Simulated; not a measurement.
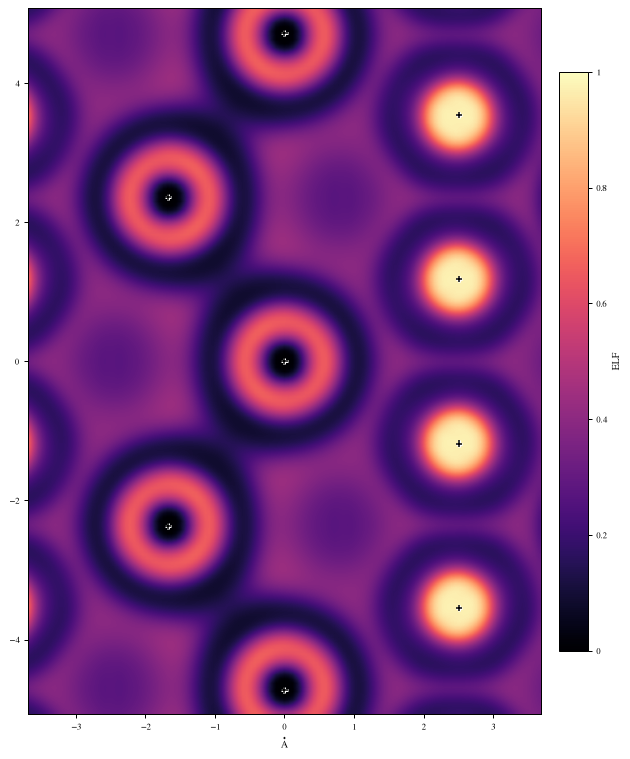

The ELF on a plane through atoms (crosses mark nuclei in the plane).

These are results of DFT PBEsol, scalar-relativistic, plane waves, PAW, not measurements.

Candidates:
A. TiCo2, a = 6.68 Å, b = 6.68 Å, c = 6.68 Å, α = 90.00°, β = 90.00°, γ = 90.00°. Space group Fd-3m; changed on purpose from its base cell (equal strain along all axes, cell held, atoms relaxed: +2.0 %); computed pressure about −12 GPa in this cell; computed without spin polarisation.
B. BaNiS2, a = 4.34 Å, b = 4.34 Å, c = 8.76 Å, α = 90.00°, β = 90.00°, γ = 90.00°. Space group P4/nmm; the program warned that a starting moment wasn't kept; spin-polarised, but the moments vanished.
C. Ta2C, a = 3.06 Å, b = 3.06 Å, c = 4.87 Å, α = 90.00°, β = 90.00°, γ = 120.00°. Space group P-3m1; computed pressure about 10 GPa in this cell.

> Which candidate gave the map?

Candidate A: TiCo2 on the (011) plane of the conventional cell, which holds Ti and Co. Co–Co (2.36 Å): the ELF is about 0.30 at the midpoint; no localised pair shows between them. Ti–Co (2.77 Å): the ELF is about 0.30 at the midpoint: no localised pair shows between them.

Wall time of the runs: PBEsol single point (6 atoms), 24 s on one thread; PBEsol cell relaxation (2 runs, 3 to 8 atoms), 2.7 to 7 min each on 1 to 2 threads. They ran on AMD EPYC 7R43 (Zen 3). This isn't a like-for-like benchmark. The hosts were shared, so the times are rough. The program was a development build.
